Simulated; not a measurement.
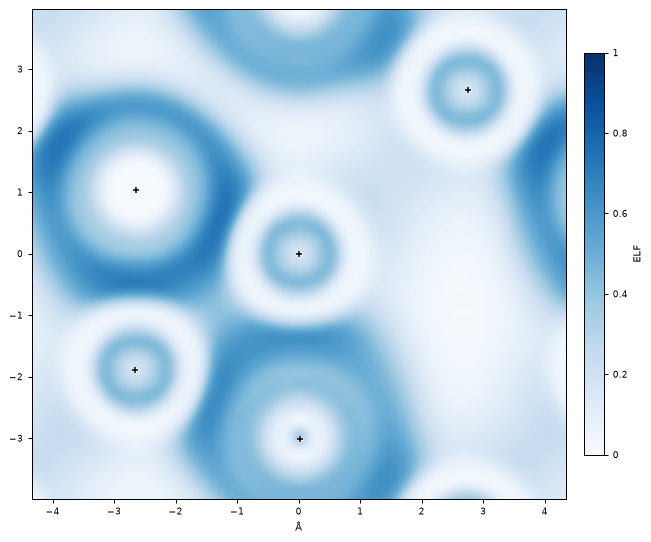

The electron localisation function on a plane through atoms (crosses mark nuclei in the plane).

All numbers below come from an electronic-structure code, DFT PBEsol, scalar-relativistic, plane waves, PAW.

Candidates:
A. Mg₃BiSb, a = 7.98 Å, b = 13.80 Å, c = 7.27 Å, α = 90.00°, β = 90.04°, γ = 90.00°. Space group Cm; a generated structure, not necessarily the stable one.
B. MgO (slab), a = 3.30 Å, b = 5.02 Å, c = 27.39 Å, α = 90.00°, β = 90.00°, γ = 90.00°. 

Question: Which system is this?

Answer: Candidate A: Mg₃BiSb on the (010) plane of the conventional cell, which holds Mg, Bi and Sb. Mg–Sb (2.84 Å): the ELF peaks at about 0.75 in the valence shell of Sb, 1.4 Å from its nucleus, and is about 0.75 at the midpoint. Mg–Bi (2.90 Å): the ELF peaks at about 0.65 in the valence shell of Bi, 1.5 Å from its nucleus, and is about 0.65 at the midpoint.

Time and hardware: of two timed runs behind this (inputs of 15 to 20 atoms), the shorter took 92 s of wall time and the longer 9 min, on 2 to 4 threads of Arm Neoverse V2 or Intel Xeon at 2.1 GHz (Emerald Rapids). The hosts were shared with other jobs. The program was a development build.
